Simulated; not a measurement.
**CsI: density, localisation and related maps**

```cif
data_structure
_symmetry_space_group_name_H-M 'P 1'
_symmetry_Int_Tables_number 1
_cell_length_a 14.6192
_cell_length_b 6.1240
_cell_length_c 4.9564
_cell_angle_alpha 90.000
_cell_angle_beta 90.000
_cell_angle_gamma 90.000
_cell_volume 443.74
loop_
_atom_site_label
_atom_site_type_symbol
_atom_site_fract_x
_atom_site_fract_y
_atom_site_fract_z
_atom_site_occupancy
Cs1 Cs 0.61680 0.75000 0.48200 1
Cs2 Cs 0.38320 0.25000 0.51800 1
Cs3 Cs 0.88320 0.25000 0.98200 1
Cs4 Cs 0.11680 0.75000 0.01800 1
I1 I 0.11801 0.25000 0.51773 1
I2 I 0.88199 0.75000 0.48227 1
I3 I 0.38199 0.75000 0.01773 1
I4 I 0.61801 0.25000 0.98227 1
```

Space group Pnma; a structure from a database of computed crystals, not necessarily the ambient phase.

Theory: DFT PBE, scalar-relativistic, plane waves, PAW.

The density is the valence pseudo-density of a PAW calculation; it isn't the true density close to the nuclei.

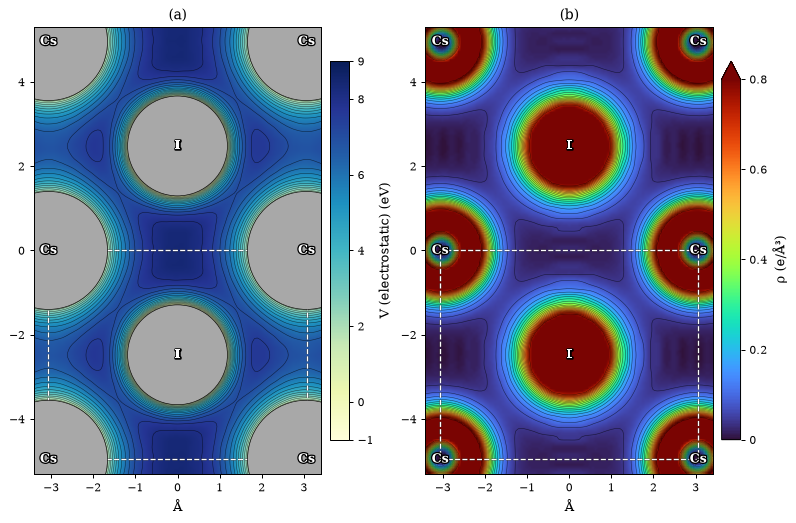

Figure 1. (a) electrostatic potential (local pseudopotential plus Hartree) felt by an electron; (b) valence charge density (pseudo) on the (100) plane of the conventional cell. Grey discs cover the atomic cores in the potential map.

Q: What do the fields say about this system?

A:
- Atoms in the plane: Cs and I.
- Cs–I (3.94 Å): ρ is about 0.06 e/Å³ halfway.
- The density dies away to nearly zero in the voids.
- Outside the cores the potential energy rises away from the atoms and is highest about 2.4 Å from the nearest atoms; its zero is arbitrary.

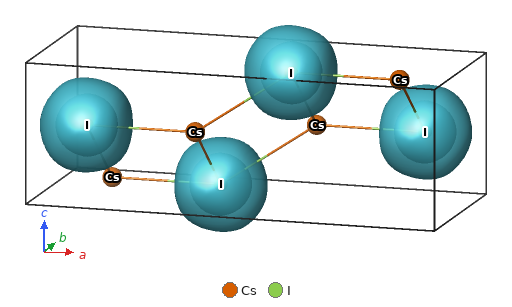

Figure 2. Isosurface of the electron localisation function at 0.7 (cyan), seen slightly off an axis. Core shells and regions of very low density are left out. Sticks mark near contacts.

Q: Identify the bonds, lone pairs and shells in this picture.

A: The ELF exceeds this value in four regions wrapped around I (the valence shell of each), counted in one cell of 8 atoms. Regions shared between cells count once.


Cs–I (3.88 Å): the ELF peaks at about 0.80 in the valence shell of I, 1.3 Å from its nucleus, and drops to about 0.05 between the two atoms; a largely ionic contact. Cs–I (3.94 Å): the ELF peaks at about 0.80 in the valence shell of I, 1.3 Å from its nucleus, and drops to about 0.05 between the two atoms (an ionic contact with no shared pair).

Q: Does the calculation make it a metal, or give it a gap?

A: It is gapped, with a Kohn–Sham gap of 3.7 eV on the k-point mesh, an upper bound to the gap of this method.

Cost: the PBE cell relaxation behind this (8 atoms in its input) took 3.4 min (wall time) on 2 threads of Intel Xeon Platinum 8259CL (Skylake/Cascade Lake), with a peak memory of 1.1 GiB. Launch command: `dft run input.yaml --threads 2 --pin off --max-ram 5120MiB --backend cpu --events-out ev --progress --plain --runs-dir out`. The host was shared, so the time is rough. The program was a development build.
